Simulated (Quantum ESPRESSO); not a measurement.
## Energy of TaAl3 along an even scaling of the cell

System: TaAl3 (4 atoms in the cell).
Method: Kohn-Sham DFT of a periodic cell, PBEsol, GBRV 1.5 PBEsol, no spin polarisation (Quantum ESPRESSO 7.5).

The 7 runs differ only in the geometry, by an even scaling of the cell at fixed fractional positions. The structure derives from an entry of the Crystallography Open Database.

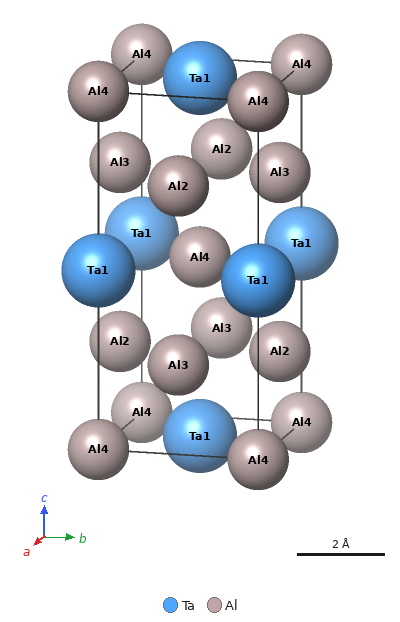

Figure 1. The structure of run 4 (spheres-only view of the cell 2 times as large as that of the calculation, set on its symmetry axes, seen slightly off an axis; atoms are numbered from 1 in the order of the input). An atom can appear more than once, as a periodic image.

### Input file of run 4
```
&CONTROL
  calculation = 'scf'
  prefix = 'pwscf'
  outdir = './tmp'
  pseudo_dir = './pseudo'
  tprnfor = .true.
  tstress = .true.
  disk_io = 'low'
/
&SYSTEM
  ibrav = 0
  celldm(1) = 8
  nat = 4
  ntyp = 2
  ecutwfc = 56
  ecutrho = 448
  nbnd = 18
  occupations = 'smearing'
  smearing = 'fd'
  degauss = 0.00367493
/
&ELECTRONS
  conv_thr = 8d-10
  electron_maxstep = 120
  mixing_beta = 0.5
/
ATOMIC_SPECIES
Ta   180.9479 ta_pbesol_v1.uspp.F.UPF
Al    26.9815 al_pbesol_v1.uspp.F.UPF
CELL_PARAMETERS alat
 -0.4536759993695   0.4536759993695   1.0086649405956
  0.4536759993695  -0.4536759993695   1.0086649405956
  0.4536759993695   0.4536759993695  -1.0086649405956
ATOMIC_POSITIONS crystal
Ta     0.5000000000    0.5000000000    0.0000000000
Al     0.2500000000    0.7500000000    0.5000000000
Al     0.7500000000    0.2500000000    0.5000000000
Al     0.0000000000    0.0000000000    0.0000000000
K_POINTS automatic
10 10 10 0 0 0
```

### File pp_density.in of run 4
```
&INPUTPP
  prefix = 'pwscf'
  outdir = './tmp'
  filplot = 'density.dat'
  plot_num = 0
/
&PLOT
  nfile = 1
  filepp(1) = 'density.dat'
  iflag = 3
  output_format = 6
  fileout = 'density.cube'
/
```

### File pp_potential.in of run 4
```
&INPUTPP
  prefix = 'pwscf'
  outdir = './tmp'
  filplot = 'potential.dat'
  plot_num = 11
/
&PLOT
  nfile = 1
  filepp(1) = 'potential.dat'
  iflag = 3
  output_format = 6
  fileout = 'potential.cube'
/
```

Command:
```bash
OMP_NUM_THREADS=1 mpirun -n 2 pw.x -nk 2 -in pw.in > pw.out
OMP_NUM_THREADS=1 mpirun -n 1 pp.x -in pp_density.in > pp_density.out
OMP_NUM_THREADS=1 mpirun -n 1 pp.x -in pp_potential.in > pp_potential.out
```

Lattice vectors (Å) and fractional positions of run 4:
```
  -1.920600    1.920600    4.270100
   1.920600   -1.920600    4.270100
   1.920600    1.920600   -4.270100
Ta  0.500000  0.500000  0.000000
Al  0.250000  0.750000  0.500000
Al  0.750000  0.250000  0.500000
Al  0.000000  0.000000  0.000000
```

Run 5 has the same physical settings and fractional positions; its lattice vectors (Å) are:
```
  -1.933320    1.933320    4.298380
   1.933320   -1.933320    4.298380
   1.933320    1.933320   -4.298380
```

### Results, with one run withheld

```tsv
run	volume per atom (Å³)	free energy per atom, from the lowest run given (meV)	pressure (GPa)
1	14.806	16.89	7.64
2	15.121	5.25	4.23
3	15.436	0.00	1.15
4	15.751	0.51	−1.64
5	16.066	?	?
6	16.381	16.63	−6.42
7	16.696	31.28	−8.46
```

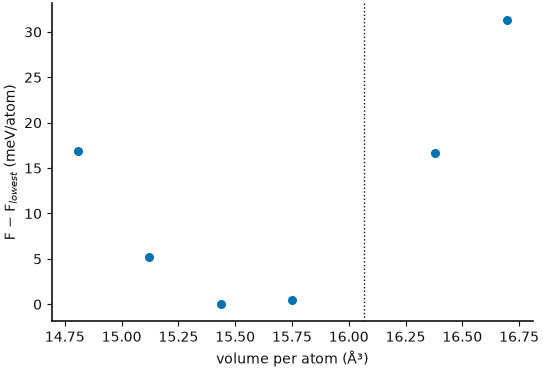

Figure 2. Free energy per atom of the runs given; the dotted line marks run 5.

Fit the runs given and predict run 5.

A cubic polynomial in V^(−2/3) (the Birch–Murnaghan form), fitted to the 6 runs given, misses them by under 0.01 meV per atom. With x = V^(−2/3) − 0.15966 Å⁻², it reads F = −0.10984 − 902.13 x + 5.8914e+05 x² + 1.1864e+05 x³ (meV per atom). At run 5 it gives 6.22 meV per atom, and the run itself gives 6.22. The slope of the fit gives a pressure −dF/dV of −4.14 GPa there, and the run prints −4.15 GPa. The fit has its minimum at 15.563 Å³ per atom, where V d²F/dV² gives 139 GPa. Cell shape and fractional positions are held, so this is the stiffness under even scaling; the relaxed bulk modulus wasn't computed.

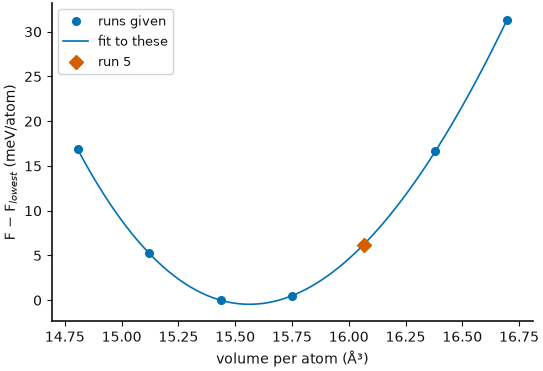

Figure 3. The fit and the withheld run.

### Some lines of the output (run 5)
```
[...]
     unit-cell volume          =     433.6793 (a.u.)^3
     number of k points=   102  Fermi-Dirac smearing, width (Ry)=  0.0037
     total energy              =    -161.83907228 Ry
     total energy              =    -161.83785757 Ry
     total energy              =    -161.83842878 Ry
     total energy              =    -161.83847314 Ry
     total energy              =    -161.83848536 Ry
     total energy              =    -161.83848685 Ry
     total energy              =    -161.83848688 Ry
     the Fermi energy is    11.4196 ev
!    total energy              =    -161.83848688 Ry
     The total energy is F=E-TS. E is the sum of the following terms:
     Computing stress (Cartesian axis) and pressure
          total   stress  (Ry/bohr**3)                   (kbar)     P=      -41.48
```

Notes on the run: negative rho. Spin–orbit coupling is left out, which matters for Ta.

Run times: 7 timed runs behind this (PBEsol single point; inputs of 4 atoms) took 75 to 86 s of wall time each (median 78 s), on 2 MPI ranks of Arm Neoverse V1. The hosts were shared, so the times are rough.
